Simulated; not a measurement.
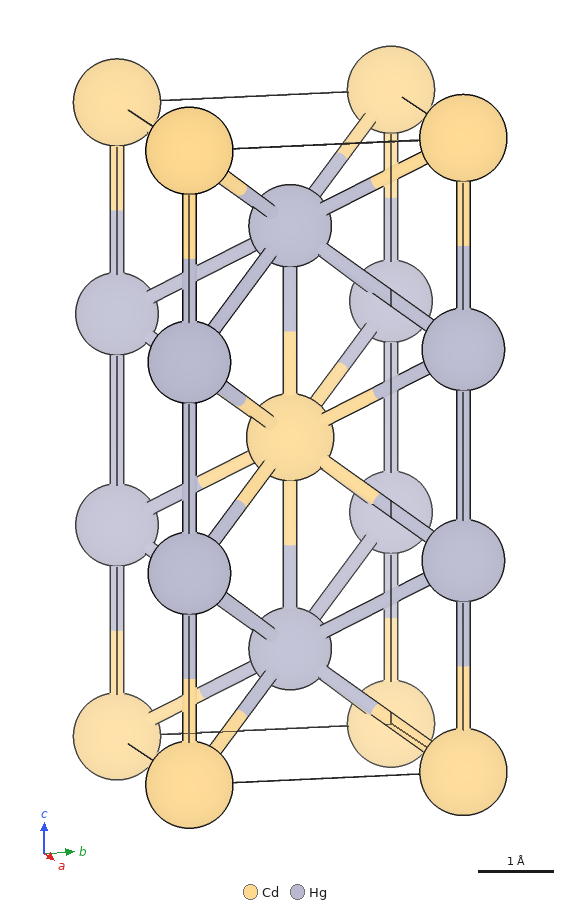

A ball-and-stick picture of a crystal structure, seen slightly off an axis. One conventional unit cell is framed, with atoms on its boundary repeated.

Summary of the structure:

The material is CdHg₂. The lattice is body-centred tetragonal and the space group I4/mmm (No. 139). Content of the cell: 2 Cd, 4 Hg (Z = 2). The Cd atoms are each bonded to ten Hg at about 2.9 to 3.0 Å. About every Hg there are five Cd and five Hg (about 2.9 to 3.0 Å to Cd, 2.9 to 3.1 Å to Hg). The bonds build a three-dimensional framework.

The structure was taken from a structure listed in the Materials Project. It was relaxed with DFT PBE, scalar-relativistic, plane waves, PAW under a constraint or pressure on the cell, so some stress remains.

At this level of theory the cell isn't at rest (compressed, at 10 GPa), so its distances can differ from those at equilibrium, the more so the softer the solid.

The run behind this (3 atoms in its input) took 95 s (wall time) on one thread (processor not recorded). The program was a development build.
